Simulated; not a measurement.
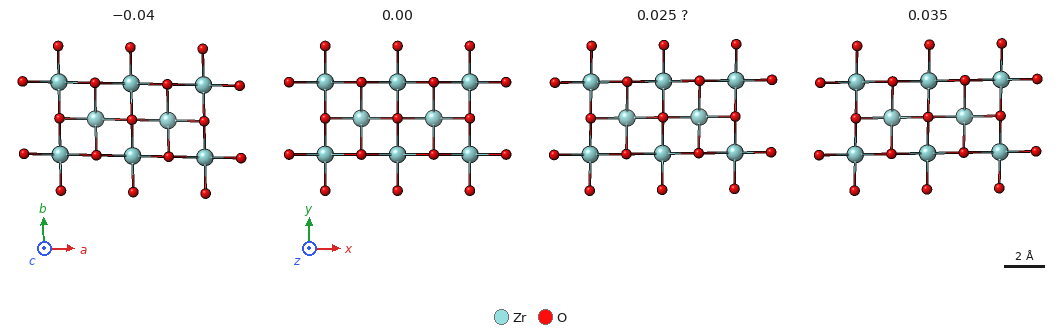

A scan of solid ZrO2 (P4_2/nmc): the cell is strained in shear in the xy plane, with the atoms kept at their fractional coordinates. x, y and z are the Cartesian axes of the input. Style: ball-and-stick. Shown: the cell of the calculation, repeated 2 × 1 × 1 with one cell outlined, along the c axis.

The calculation used DFT PBE, scalar-relativistic, plane waves, PAW. Settings: plane-wave cutoff 420 eV; k-point mesh 6 × 6 × 4; occupations gaussian; smearing width 0.05 eV; no spin polarisation. Energies (free energies at the smearing named) are counted from the relaxed crystal.

```tsv
engineering shear strain	energy change (meV/atom)
−0.040	8.8
−0.020	2.2
0.000	0.0
0.005	0.2
0.010	0.6
0.015	1.3
0.025	?
0.030	5.0
0.035	6.8
```

### One row is withheld. What is its energy?

A straight line between the two neighbours gives 3.8 meV/atom. A cubic through the four nearest rows (0.010, 0.015, 0.030, 0.035) gives, with Lagrange weights, (−0.2000)(0.6) + (0.5000)(1.3) + (1.0000)(5.0) + (−0.3000)(6.8) = 3.5 meV/atom. The calculation gives 3.5 meV/atom, so the cubic is right to the digits shown and the straight line 0.3 meV/atom too high, as the curve bends upwards here.

The whole profile:

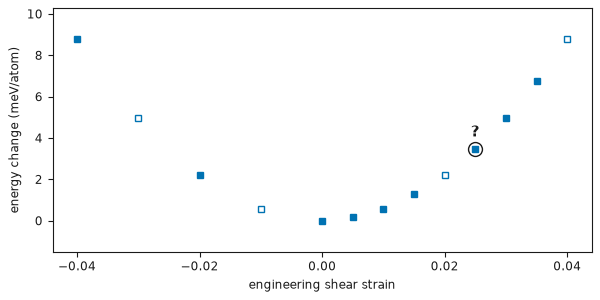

Run times: 9 of the runs behind this (PBE single point; inputs of 6 atoms) took 1.1 to 4.1 s of wall time each (median 4.1 s), on 1 to 2 threads of Arm Neoverse V1 or Intel Xeon Platinum 8488C (Sapphire Rapids). Launch command of the longest: `dft run input.yaml --threads 1 --pin off --max-ram 2560MiB --backend cpu --events-out ev --progress --plain --runs-dir out`. The hosts were shared, and the program was a development build.
